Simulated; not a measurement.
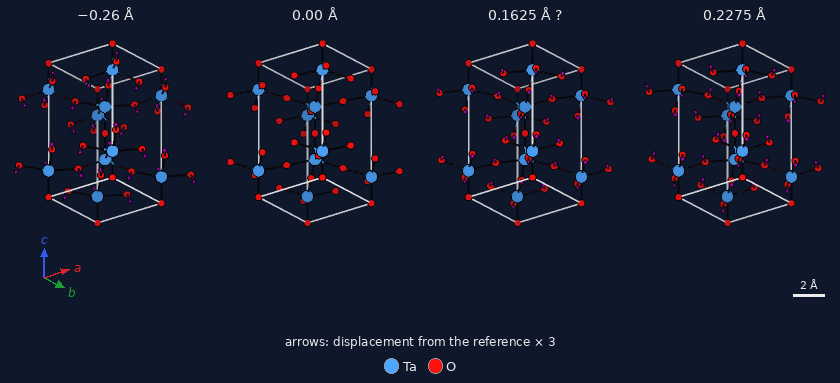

Energy scan for solid Ta₂O₅ (I4/mmm), in which a normal mode at the zone centre is frozen in with the cell fixed, the amplitude being the largest displacement of an atom. Style: ball-and-stick. Shown: the conventional cell (2 times the calculation's cell), from a free direction. Purple arrows: displacements from the reference. Lengths and directions refer to the drawn axes.

Computed with an electronic-structure code, DFT r2SCAN, scalar-relativistic, plane waves, PAW. (plane-wave cutoff 500 eV; k-point mesh 8 × 8 × 8; occupations gaussian; smearing width 0.05 eV; no spin polarisation). Energies (free energies at the smearing named) are counted from the relaxed crystal.

```csv
largest displacement (Å),energy change (meV/cell)
−0.2600,−183.2
−0.1300,−62.1
0.0000,0.0
0.0325,−4.3
0.0650,−16.7
0.0975,−36.5
0.1625,?
0.1950,−123.5
0.2275,−154.8
```

> Estimate the missing energy from the other rows, and compare with the calculation.

A straight line between the two neighbours gives −94.5 meV/cell. A cubic through the four nearest rows (0.0650, 0.0975, 0.1950, 0.2275) gives, with Lagrange weights, (−0.2000)(−16.7) + (0.5000)(−36.5) + (1.0000)(−123.5) + (−0.3000)(−154.8) = −92.0 meV/cell. The calculation gives −91.9 meV/cell, so the cubic is 0.1 meV/cell too low and the straight line 2.6 meV/cell too low, as the curve bends downwards here.

The whole profile:

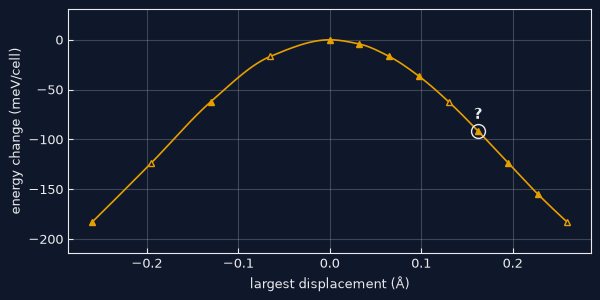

Timing: 9 of the runs behind this (r2SCAN single point; inputs of 7 atoms) took 6.9 to 65 s of wall time each (median 7.8 s), on 2 threads of AMD EPYC (Zen 3) or AMD EPYC 9R45 (Zen 5). Launch command: `dft run input.yaml --threads 2 --pin off --max-ram 5120MiB --backend cpu --events-out ev --progress --plain --runs-dir out`. The hosts were shared with other jobs. The program was a development build.
